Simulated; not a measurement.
## Single-point calculation of C (part 3 of 3)

Continued. System: C (slab, 24 atoms in the cell). Method: DFT, PBEsol, plane waves, PAW, no spin polarisation; cutoff 420 eV, 14×5×1 k-mesh, cold smearing of 0.001 eV. The structure derives from a Materials Project entry.

Geometry of the input (Å; fractional positions):
```
2.4587  0.0000  0.0000
-1.2289  7.6289  0.0000
0.0000  0.0000  25.9065
C  0.6978  0.1461  0.2895
C  0.1978  0.6461  0.2895
C  0.6848  0.6202  0.3158
C  0.1848  0.1201  0.3158
C  0.1587  0.0681  0.3684
C  0.6587  0.5682  0.3684
C  0.1457  0.5422  0.3948
C  0.6457  0.0422  0.3948
C  0.6196  0.9902  0.4474
C  0.1196  0.4903  0.4474
C  0.6066  0.4643  0.4737
C  0.1065  0.9642  0.4737
C  0.0804  0.9123  0.5263
C  0.5805  0.4124  0.5263
C  0.0674  0.3864  0.5526
C  0.5674  0.8863  0.5526
C  0.5413  0.8344  0.6052
C  0.0413  0.3344  0.6052
C  0.5283  0.3085  0.6316
C  0.0283  0.8084  0.6316
C  0.0022  0.7565  0.6842
C  0.5022  0.2565  0.6842
C  0.9892  0.2305  0.7105
C  0.4892  0.7305  0.7105
```

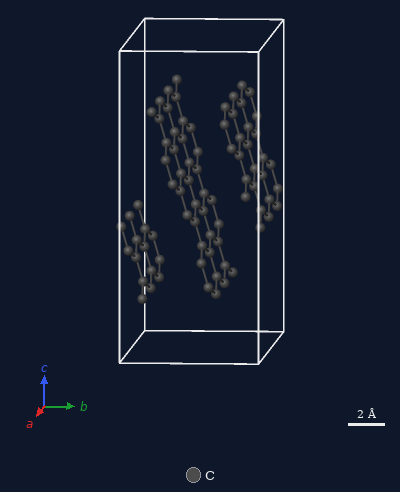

Fig. 1: The structure (ball-and-stick view of the 3 × 1 repeat of the cell, with the vacuum cut short, seen slightly off an axis). An atom can appear more than once, as a periodic image.

**Log, continued**
```
--- Forces (eV/Å), atoms counted from 1 ---
  atom   1  C     -0.00519408    -0.50972523     1.83076050
  atom   2  C     -0.00507830    -0.50944070     1.83072526
  atom   3  C      0.00517378     0.73847793    -2.69166391
  atom   4  C      0.00527502     0.73850965    -2.69160311
  atom   5  C     -0.00501531    -0.24574274     0.92307623
  atom   6  C     -0.00499257    -0.24593506     0.92308698
  atom   7  C      0.00335552     0.05201104    -0.20510851
  atom   8  C      0.00339976     0.05208486    -0.20508364
  atom   9  C     -0.00163134    -0.04060854     0.14287790
  atom  10  C     -0.00162749    -0.04066898     0.14286513
  atom  11  C      0.00183703     0.01407749    -0.07558505
  atom  12  C      0.00185101     0.01415754    -0.07555500
  atom  13  C     -0.00183724    -0.01407299     0.07557577
  atom  14  C     -0.00185030    -0.01415131     0.07553990
  atom  15  C      0.00163098     0.04061553    -0.14289646
  atom  16  C      0.00162781     0.04067867    -0.14289369
  atom  17  C     -0.00335529    -0.05202980     0.20517568
  atom  18  C     -0.00340110    -0.05210114     0.20514223
  atom  19  C      0.00501662     0.24571630    -0.92298628
  atom  20  C      0.00499255     0.24591093    -0.92301168
  atom  21  C     -0.00517064    -0.73844253     2.69152904
  atom  22  C     -0.00527676    -0.73846112     2.69144727
  atom  23  C      0.00519524     0.50971032    -1.83074801
  atom  24  C      0.00507590     0.50945020    -1.83069922
  max |Σ_I F_I| component: 3.26e-5 eV/Å
--- Stress (GPa, compression-positive) ---
        0.129917       0.005565       0.015676
        0.005565      -0.189360      -0.003834
        0.015676      -0.003834       0.168891
  P = ⅓ Tr σ = 0.0365 GPa (0.365 kbar)
--- Band table (eV; the first three rows and the last of 36) ---
  k-point 0: bands = ["-20.1590", "-20.0145", "-19.6295", "-19.5016", "-18.8109", "-18.7063", "-17.7244", "-17.6466", "-16.4023", "-16.3508", "-15.1454", "-15.1236", "-12.7407", "-12.7396", "-10.7948", "-10.7840", "-8.7939", "-8.6791", "-8.6642", "-8.1365", "-7.5853", "-7.1522", "-7.0521", "-6.9735", "-6.9734", "-6.5337", "-6.5241", "-6.4708", "-6.4708", "-6.2422", "-5.9042", "-5.7345", "-5.7344", "-5.2085", "-4.8772", "-4.8771", "-4.6389", "-4.6311", "-4.5430", "-4.1103", "-4.1102", "-4.0846", "-3.7554", "-3.7554", "-3.4699", "-3.3005", "-0.8300", "-0.7866", "-0.6331", "-0.5900", "1.6802", "1.6842", "3.0458", "3.3875", "3.3905", "3.8546", "4.9483", "5.2520", "5.3133", "5.5970", "5.6478", "6.5870", "6.6294", "6.7861", "6.8159", "6.8187", "7.1014", "7.1500", "7.3937", "7.4421", "7.5081", "7.6072"]
  k-point 1: bands = ["-20.1458", "-20.0289", "-19.6176", "-19.5142", "-18.8010", "-18.7165", "-17.7169", "-17.6539", "-16.3972", "-16.3555", "-15.1431", "-15.1254", "-12.7404", "-12.7394", "-10.7937", "-10.7849", "-8.7014", "-8.6761", "-8.6656", "-8.0490", "-7.7327", "-7.1762", "-7.0733", "-6.9736", "-6.9735", "-6.5335", "-6.5260", "-6.4708", "-6.4708", "-6.3351", "-5.8376", "-5.7344", "-5.7343", "-5.2709", "-4.8772", "-4.8770", "-4.6408", "-4.6321", "-4.4913", "-4.1181", "-4.1103", "-4.1101", "-3.7552", "-3.7551", "-3.4436", "-3.3030", "-0.8093", "-0.7660", "-0.6504", "-0.6081", "1.7037", "1.7050", "3.3210", "3.4052", "3.4056", "4.1197", "5.1280", "5.2602", "5.4081", "5.6813", "5.7941", "6.5512", "6.5870", "6.7180", "6.7762", "6.8174", "6.8210", "7.0914", "7.1450", "7.1921", "7.3508", "7.4885"]
  k-point 2: bands = ["-20.1106", "-20.0660", "-19.5863", "-19.5467", "-18.7751", "-18.7428", "-17.6973", "-17.6732", "-16.3840", "-16.3681", "-15.1373", "-15.1305", "-12.7397", "-12.7393", "-10.7907", "-10.7874", "-8.6740", "-8.6692", "-8.4383", "-8.0750", "-7.8068", "-7.4762", "-6.9737", "-6.9737", "-6.8593", "-6.5827", "-6.5310", "-6.5223", "-6.4708", "-6.4708", "-5.7345", "-5.7344", "-5.6615", "-5.4429", "-4.8771", "-4.8771", "-4.6390", "-4.6350", "-4.3647", "-4.2200", "-4.1101", "-4.1101", "-3.7551", "-3.7550", "-3.3823", "-3.3264", "-0.7575", "-0.7150", "-0.6970", "-0.6552", "1.7404", "1.7414", "3.4363", "3.4380", "4.1073", "4.8469", "5.2801", "5.2958", "5.3354", "5.7549", "5.9203", "5.9947", "6.2385", "6.3553", "6.5551", "6.8092", "6.8127", "6.8861", "6.9976", "7.0244", "7.1249", "7.1785"]
  k-point 35: bands = ["-15.8372", "-15.8151", "-15.7678", "-15.7448", "-15.3783", "-15.3540", "-15.3173", "-15.2912", "-14.9383", "-14.8841", "-14.0013", "-13.9554", "-13.3477", "-13.3372", "-13.3126", "-13.2998", "-12.2338", "-12.2189", "-12.2118", "-12.1939", "-11.3544", "-11.3459", "-11.3048", "-11.2956", "-8.9997", "-8.9984", "-8.8564", "-8.8528", "-7.9634", "-7.9591", "-7.6831", "-7.6743", "-7.3318", "-7.3236", "-3.7685", "-3.6213", "-3.4841", "-3.2928", "-3.2341", "-3.1291", "-3.0718", "-2.9664", "-2.7696", "-2.6695", "-1.1279", "-1.1147", "-1.0687", "-1.0552", "-0.2503", "-0.2039", "0.2835", "0.3016", "0.9023", "1.2440", "1.3291", "1.6616", "1.6996", "1.8284", "1.9432", "2.1045", "2.1082", "2.1902", "7.2098", "7.2920", "7.5285", "7.6069", "8.5371", "8.5999", "8.7292", "9.1134", "9.3978", "9.5426"]
```

**Summary**

| quantity | value |
| --- | --- |
| outcome | converged |
| electrons treated | 96 |
| free energy | −5906.4687 eV |
| Fermi energy | −0.765 eV |
| gap on the k-point mesh | none (metallic) |
| largest force (length of the vector) | 2.791 eV/Å |
| hardware | 2 threads of Intel Xeon @ 2.50GHz (Skylake/Cascade Lake), 189 GiB of memory available, shared host |
| wall time | 3.9 min (CPU time 7.6 min) |
| peak memory | 1.6 GiB |

Settings noted for this run: scf.mixing.algorithm set to anderson; scf.mixing.beta set to 0.2; basis.ecutrho_ratio set to 9; scf.occupations.method set to cold (from gaussian); scf.occupations.width set to 0.001 (from 0.1).
